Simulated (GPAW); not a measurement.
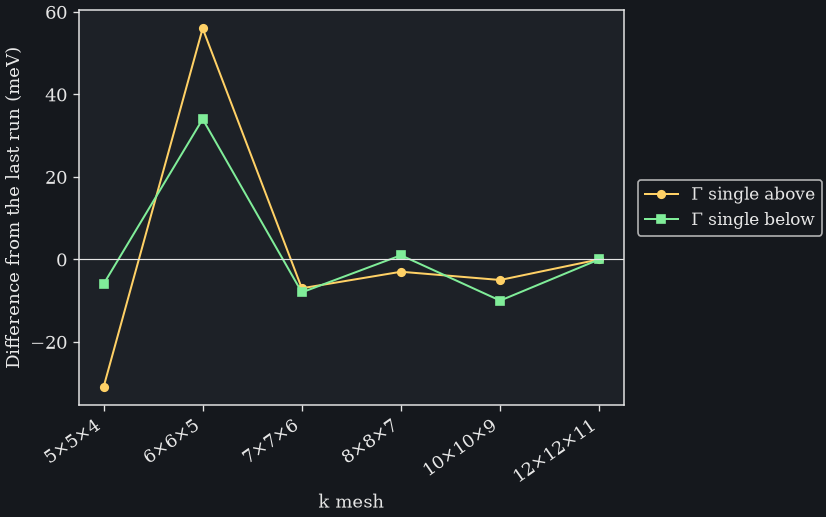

Levels of TiRh, space group P4/mmm, 2 atoms in the cell (a = 2.988 Å, c = 3.350 Å (tetragonal axes)), a metal, as the k mesh is raised at fixed smearing. Each is counted from the Fermi level of its run and named by k point, degeneracy (spin aside) and its side in the last run. Method: LDA, the program's PAW data sets (release 1.2.1) made for this functional, no spin polarisation, no spin-orbit coupling, 600 eV cutoff, Fermi-Dirac smearing of 0.05 eV (GPAW 26.7.0).

How do these levels converge with the mesh?

They lie up to 56 meV from the last run, and don't all move alike. From 7×7×6 on, all stay within 20 meV of the last run.

| k mesh | Γ single above (eV) | Γ single below (eV) |
| --- | --- | --- |
| 5×5×4 | 0.269 | −1.747 |
| 6×6×5 | 0.356 | −1.707 |
| 7×7×6 | 0.293 | −1.749 |
| 8×8×7 | 0.297 | −1.740 |
| 10×10×9 | 0.295 | −1.751 |
| 12×12×11 | 0.300 | −1.741 |

Run times: 6 timed runs behind this took 9.2 to 71 s of wall time each (median 23 s), on one thread of Arm Neoverse V2. The hosts were shared with other jobs, which can slow a run.
